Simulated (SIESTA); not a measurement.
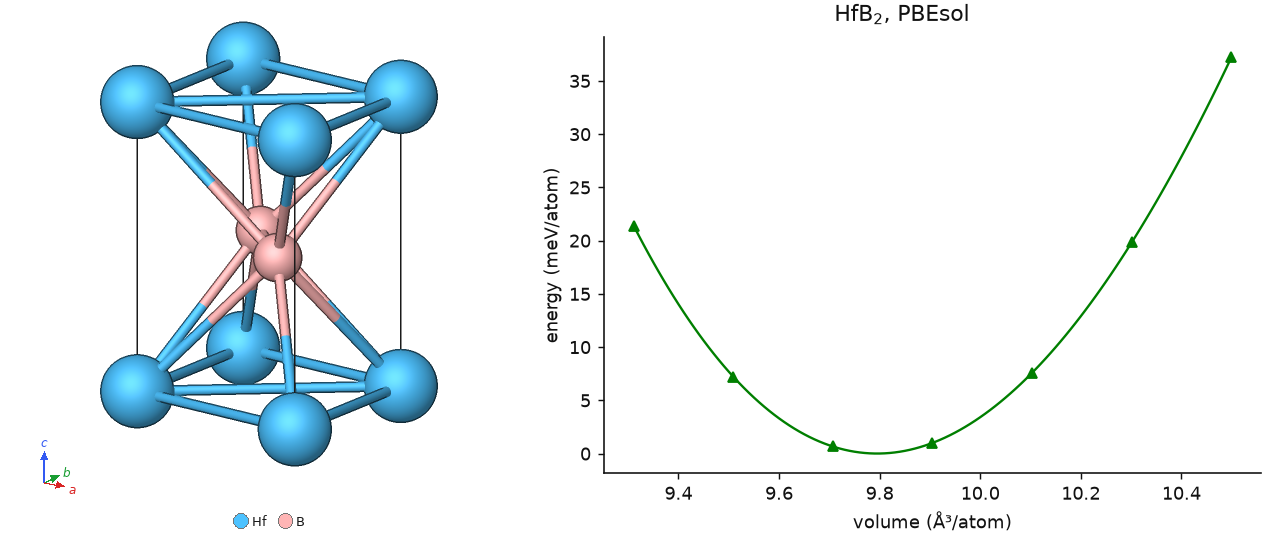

Plotted: energy against volume for HfB₂, space group P6/mmm (No. 191). The conventional cell is drawn beside the plot.

The given structure:
```xyz
3
Lattice="3.1400 0.0000 0.0000 -1.5700 2.7193 0.0000 0.0000 0.0000 3.4800" Properties=species:S:1:pos:R:3 pbc="T T T"
Hf    0.0000    0.0000    0.0000
B     1.5700    0.9064    1.7400
B     0.0000    1.8129    1.7400
```

Computed with SIESTA 5.4.2: DFT in numerical atomic orbitals with pseudopotentials, no spin polarisation; energies at scaled volumes of the given cell, shape and fractions fixed, counted from the fit's minimum, third-order Birch-Murnaghan fit. Level: PBEsol.

| setting | value |
| --- | --- |
| k mesh | 10×10×8 |
| occupations | Fermi–Dirac |
| smearing width | 0.05 eV |
| potentials | PseudoDojo 0.4 standard, converted to PSML, two zetas on semicore shells |
| program settings | basis DZP, mesh cutoff 800 Ry |

This calculation gives: equilibrium volume 9.79 Å³/atom and bulk modulus 264 GPa.

Now the level changes from PBEsol to LDA. How do these quantities change?

The equilibrium volume falls from 9.79 to 9.54 Å³/atom (−2.6 %) and the bulk modulus rises from 264 to 279 GPa (+5.7 %).

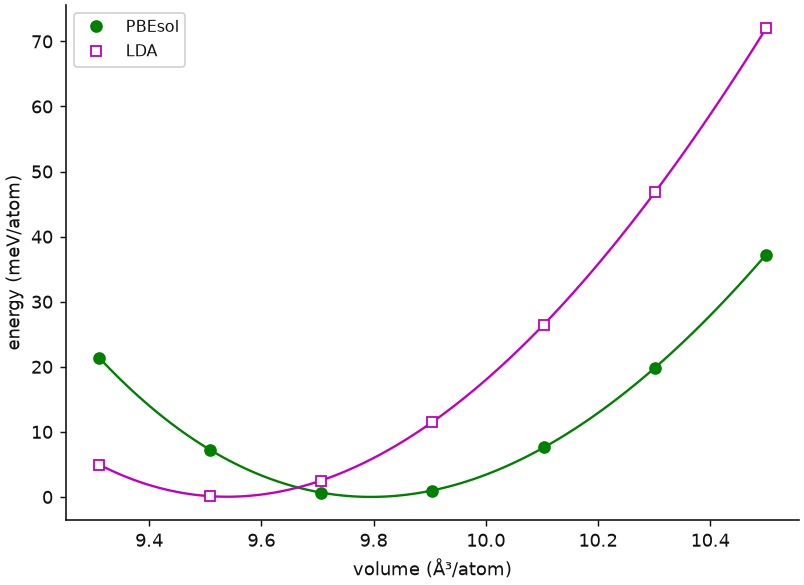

The two results together.

For both, limits of the calculation: mulliken charges mean little with such far-reaching orbitals; short basis over semicore shells; the atomic fractions, and in a volume scan the shape, are frozen while scaling, which makes layered, chain and framework solids too stiff.

V0 and the bulk modulus come from third-order Birch–Murnaghan fits.

Wall-clock times with 3 atoms in the input: LDA single point (7 runs), 2.7 to 3.2 min each; PBEsol single point (7 runs), 4.5 to 5.5 min each; LDA equation of state, 20 min; PBEsol equation of state, 35 min. They ran on one thread of AMD EPYC 7R43 (Zen 3) or Arm Neoverse V1. Each time covers all that its run computed. The hosts were shared, so the times are rough.
